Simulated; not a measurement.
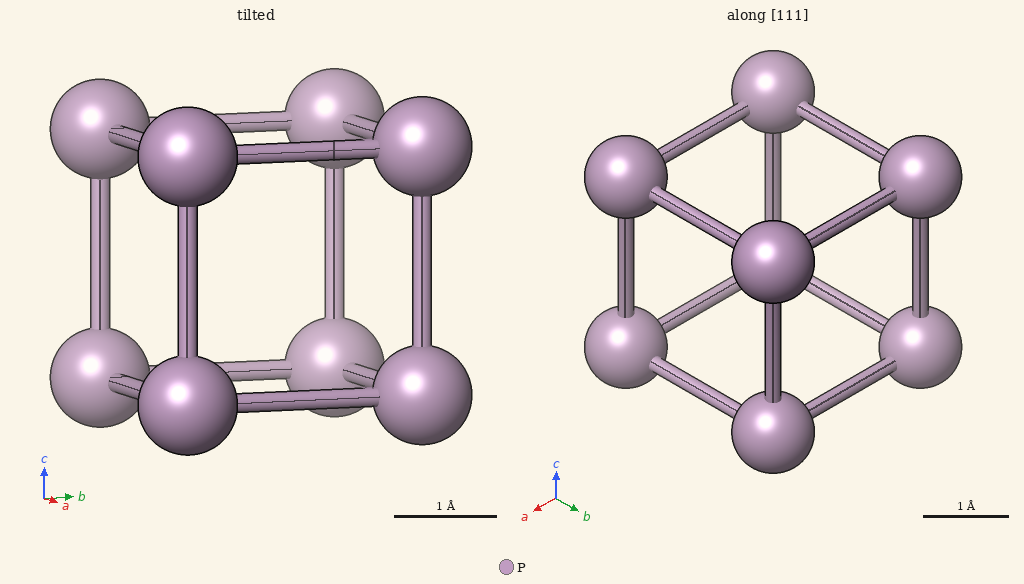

Crystal structure, ball-and-stick style, seen slightly off an axis and along [111]. Lines trace the edges of the conventional unit cell. Cell: a = 2.469 Å, b = 2.469 Å, c = 2.469 Å, α = 90.00°, β = 90.00°, γ = 90.00°.

The element is phosphorus. The space group is Pm-3m (No. 221); the lattice is primitive cubic. The arrangement is known as simple cubic (α-Po type). The cell holds one atom. Taking every contact within bonding distance, one finds P 6.

The model was built from a structure based on an entry of the Crystallography Open Database. The cell was then strained or its atoms displaced on purpose. It was relaxed at fixed volume with the program, DFT PBEsol, scalar-relativistic, plane waves, PAW.

At this level of theory the cell isn't at rest (stretched, at -6 GPa), so its distances can differ from those at equilibrium, the more so the softer the solid.

Timing: the PBEsol fixed-volume relaxation behind this took 5.9 s of wall time on one thread of Intel Xeon 6975P-C (Granite Rapids), with a peak memory of 0.4 GiB. The host was shared with other jobs. The program was a development build.
